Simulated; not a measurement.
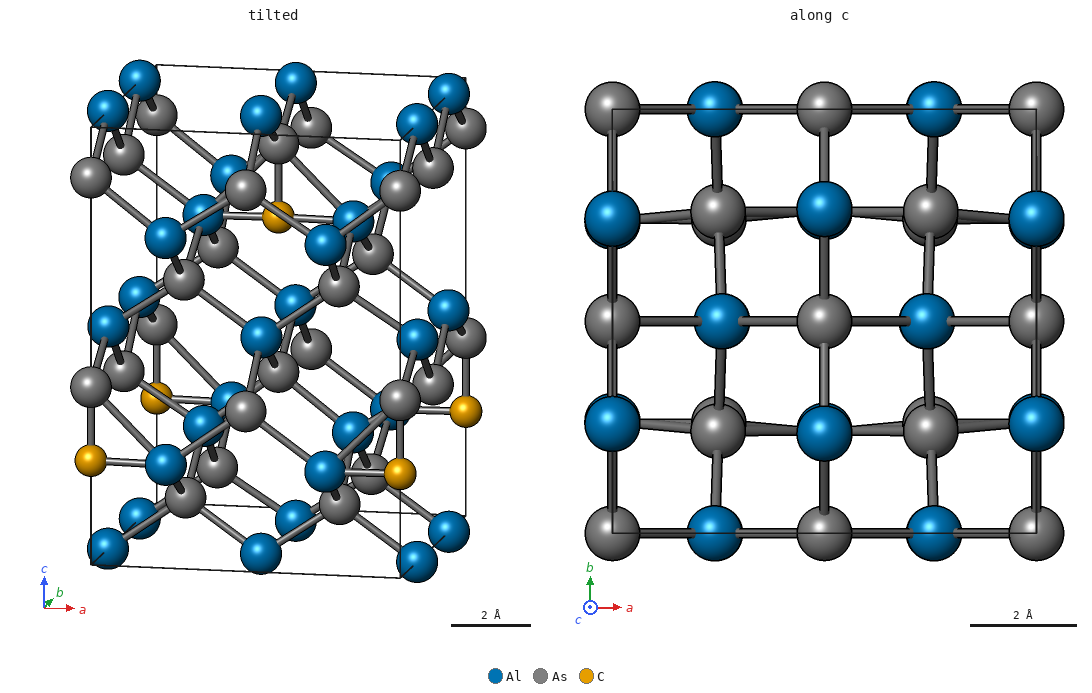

Drawn in the ball-and-stick manner and seen slightly off an axis and along the c axis. The box is the conventional unit cell; atoms on or close to its faces, edges and corners are drawn wherever they repeat.

The lattice constants are a = 8.03 Å, b = 8.03 Å, c = 11.35 Å, α = 90.00°, β = 90.00°, γ = 90.00°.

Connected in the drawing: Al–As up to 3.07 Å, Al–C up to 2.56 Å, As–C up to 2.26 Å (cut-off distances).

The composition is Al₈As₈C.

**To which lattice type does it belong?**

Body-centred orthorhombic.

**Which atoms are bonded to C?**

Each C has two Al and one As in a T-shaped arrangement (about 1.9 Å to Al, 1.9 Å to As).

**Describe the connectivity.**

The bonds build a three-dimensional framework.

The model was built from a structure listed in the Materials Project, repeated into a supercell with a point defect put in. Later steps of the study changed the cell or its atoms. It went into a calculation with the program.

Timing: a run of the PBEsol path search behind this (17 atoms in its input) needed 4.2 min on 4 threads of Intel Xeon 6975P-C (Granite Rapids), with a peak memory of 2.2 GiB. The host was shared, so the time is rough. The program was a development build.
